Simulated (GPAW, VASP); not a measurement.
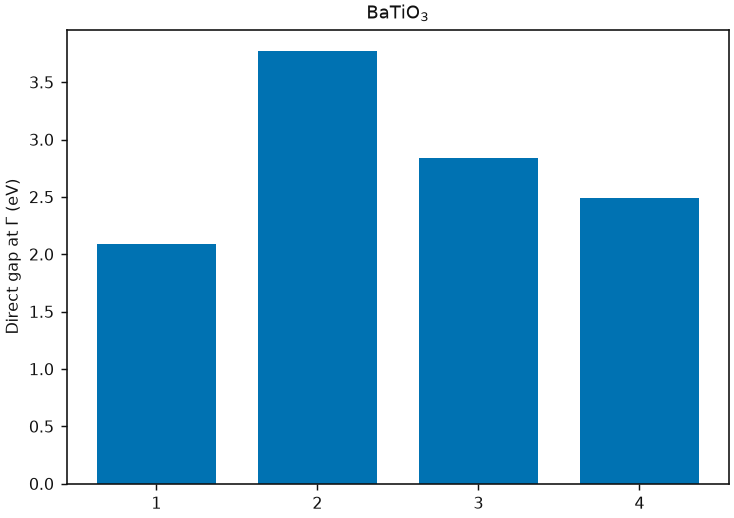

Direct gap at Γ, by several methods on one cell of BaTiO₃, space group Amm2, 5 atoms in the primitive cell; a = 3.99 Å, b = 4.02 Å, c = 4.02 Å, α = 89.83°, β = 90.00°, γ = 90.00°. All runs are without spin-orbit coupling and carry no moments. The cell is at 4 GPa in PBE. The smallest gap is indirect or lies off these points.

Which column is which method? They are TB-mBJ, G0W0@LDA, SCAN and PBE.

Answer. 1 is PBE; 2 is G0W0@LDA; 3 is TB-mBJ; 4 is SCAN.

| method | program | Γ (eV) |
| --- | --- | --- |
| PBE | GPAW | 2.09 |
| SCAN | GPAW | 2.49 |
| TB-mBJ | GPAW | 2.84 |
| G0W0@LDA | VASP | 3.77 |

Settings. PBE: GPAW PAW data sets (gpaw-data 1.2.1), 7×7×7 k mesh, 800 eV cutoff, Fermi-Dirac smearing of 0.05 eV (GPAW 26.7.0). SCAN: GPAW PAW data sets (gpaw-data 1.2.1), 5×5×5 k mesh, 800 eV cutoff, Fermi-Dirac smearing of 0.05 eV (GPAW 26.7.0). TB-mBJ: GPAW PAW data sets for LDA (gpaw-data 1.2.1), 6×6×6 k mesh, 800 eV cutoff, Fermi-Dirac smearing of 0.05 eV (GPAW). G0W0@LDA: LDA, VASP PAW LDA potentials, release 64 (Ba_sv_GW, Ti_sv_GW, O_GW), 4×4×4 k mesh, 500 eV cutoff, Gaussian smearing of 0.01 eV (VASP 6.6.1), G0W0 with GW iterations 1, cutoff of the response function 150 eV, frequency points 50 and empty bands 268.

These are four of the 13 methods that were run on this cell. The runs come from different programs and meshes, which adds differences of its own. LDA, GGA and most meta-GGA functionals understate gaps. SCAN and TB-mBJ: the PAW data sets were made with another functional. TB-mBJ: this is a model potential built to give gaps, with no total energy. G0W0@LDA: bands, screening cutoff and mesh are small and nothing is extrapolated, so the quasiparticle values aren't converged. Over all k points computed the smallest gap is 1.96 eV in PBE, 2.41 eV in SCAN, 2.62 eV in TB-mBJ and 3.61 eV in G0W0@LDA, and a mesh with an odd division can miss a smaller one. The GW values are at finite bands, cutoffs and mesh, short of the basis limit.

Wall times: PBE single point in GPAW, 2.9 min on one thread; TB-mBJ single point in GPAW, 2.9 min on one thread; SCAN single point in GPAW, 3.8 min on one thread. They ran on various AMD EPYC, Arm Neoverse and Intel Xeon processors. The times give a sense of scale, and aren't a controlled comparison. The hosts were shared, so the times are rough.
